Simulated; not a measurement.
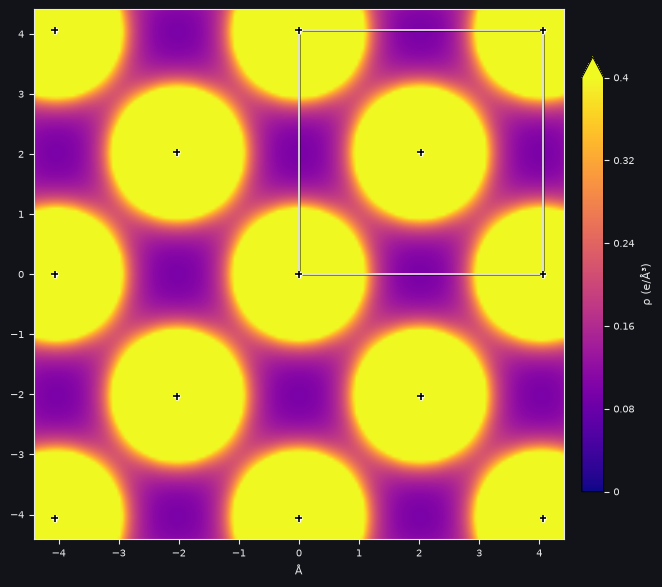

The valence charge density (pseudo) on a plane through atoms (crosses mark nuclei in the plane).

The calculation used DFT PBEsol, scalar-relativistic, plane waves, PAW.

Candidates:
A. Ag, a = 4.06 Å, b = 4.06 Å, c = 4.06 Å, α = 90.00°, β = 90.00°, γ = 90.00°. Space group Fm-3m; a cell that goes back to a database of computed crystals (as listed there, or changed since), not necessarily the ambient phase; computed without spin polarisation.
B. YAu, a = 3.47 Å, b = 3.47 Å, c = 3.47 Å, α = 90.00°, β = 90.00°, γ = 90.00°. Space group Pm-3m; computed pressure about 8 GPa in this cell.
C. ZrGeS, a = 3.64 Å, b = 3.64 Å, c = 8.08 Å, α = 90.00°, β = 90.00°, γ = 90.00°. Space group P4/nmm; changed on purpose from its base cell (volume × 1.03, shape and atoms relaxed); computed pressure about −4 GPa in this cell.

Which candidate gave the map?

Answer. Candidate A: Ag on the (100) plane of the conventional cell, which holds Ag. Ag–Ag (2.87 Å): ρ is about 0.22 e/Å³ halfway.

Cost: 3 timed runs behind this took 7.8 to 43 s of wall time each, on 1 to 2 threads of various Arm Neoverse and Intel Xeon processors. Of these: PBEsol single point, 25 s on one thread; PBEsol fixed-volume relaxation (6 atoms), 43 s on 2 threads. This isn't a like-for-like benchmark. The hosts were shared, and the program was a development build.
